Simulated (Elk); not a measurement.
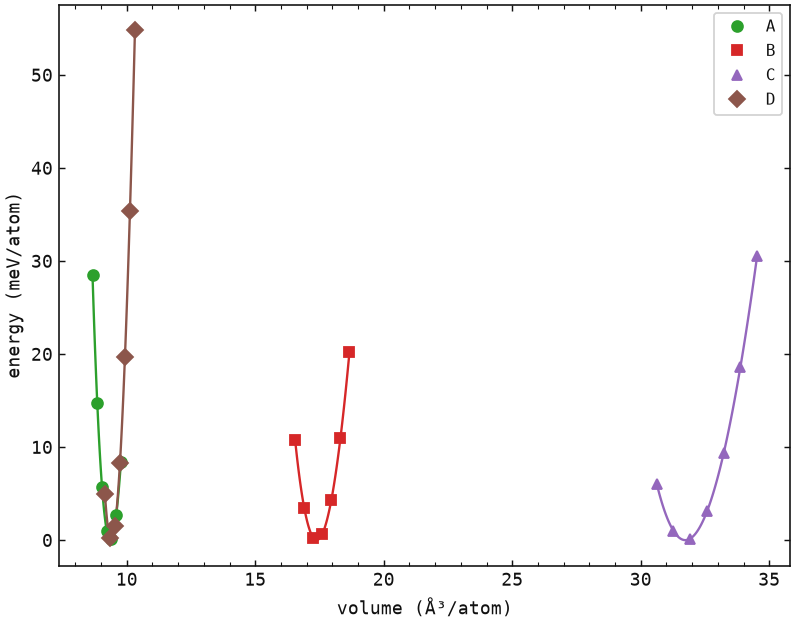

The figure shows the energy against volume, with one curve for each compound, for BaS, GaN, MgO and MgS (all in space group Fm-3m (No. 225)). The labels are replaced by letters.

Computed with Elk 11.2.3 (patched build): all-electron LAPW DFT, no spin polarisation; energies at scaled volumes of the given cell, shape and fractions fixed, counted from the fit's minimum, third-order Birch-Murnaghan fit. Level: PBEsol.

| setting | value |
| --- | --- |
| occupations | Fermi–Dirac |
| smearing width | 0.05 eV |
| potentials | APW+lo converged |

### Which letter stands for which compound?

A: MgO; B: MgS; C: BaS; D: GaN.

Timing: 4 timed runs behind this (inputs of 2 atoms) needed 2.6 to 5.7 min of wall time each, on 2 to 4 threads of Arm Neoverse V1 or Arm Neoverse V2. The hosts were shared with other jobs.
